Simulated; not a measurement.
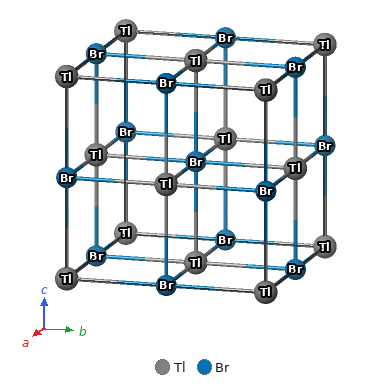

Structure drawing (ball-and-stick), viewed slightly off an axis. Thin lines show the conventional unit cell, with boundary atoms drawn in all their periodic places.

What is the chemical formula?

Answer. TlBr. The cell holds 4 Tl, 4 Br, counting shared atoms by their share.

What space-group symmetry does the structure have?

Answer. Fm-3m (No. 225), with Tl on 4a and Br on 4b.

Structure type?

Answer. Rock salt (NaCl type).

How is Br coordinated?

Answer. Each Br has six Tl in an octahedral arrangement.

What is the topology of the bonding, in broad terms?

Answer. The bonds build a three-dimensional framework.

Starting structure: a structure listed in the Materials Project. The cell was then strained or its atoms displaced on purpose. It was run through an electronic-structure code as a DFT input.

Cost: the PBE+D3(BJ) single point behind this (2 atoms in its input) took 6.3 s of wall time on one thread of Intel Xeon Platinum 8488C (Sapphire Rapids). The host was shared with other jobs. The program was a development build.
